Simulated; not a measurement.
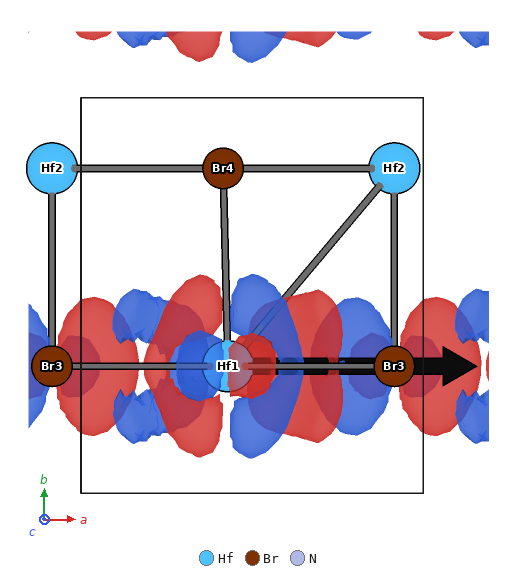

Figure 1: HfBrN. Hf1 was moved by 0.05 Å along [1 0 0] in the axes of the cell drawn (arrow, not to scale). Change of the density less the rigid motion of the neutral atom's own density: blue surfaces at +0.006 and red ones at −0.006 e/Å³, in the cell of the calculation (origin moved) seen along the c axis.

Space group Pmmn. Not relaxed before the move (largest force component 0.5 eV/Å).

Level of theory: DFT r2SCAN, scalar-relativistic, plane waves, PAW.

Core electrons are frozen (PAW), so the fields are smoothed inside the atomic spheres.

Q: Describe the electronic response.

A: About 0.06 e is rearranged in the cell. Outside the cores the largest gain lies at the edge of the masked core of N, and the largest loss lies there too, on other sides.

Q: What restoring force does the calculation give for this move?

A: The force on it changes by 0.40 eV/Å along the move, against it: a stiffness of about 7.9 eV/Å² for this sublattice shift.

Run times: 2.1 min (moved atom) and 97 s (base cell), on 2 threads of Arm Neoverse N1 (shared host).
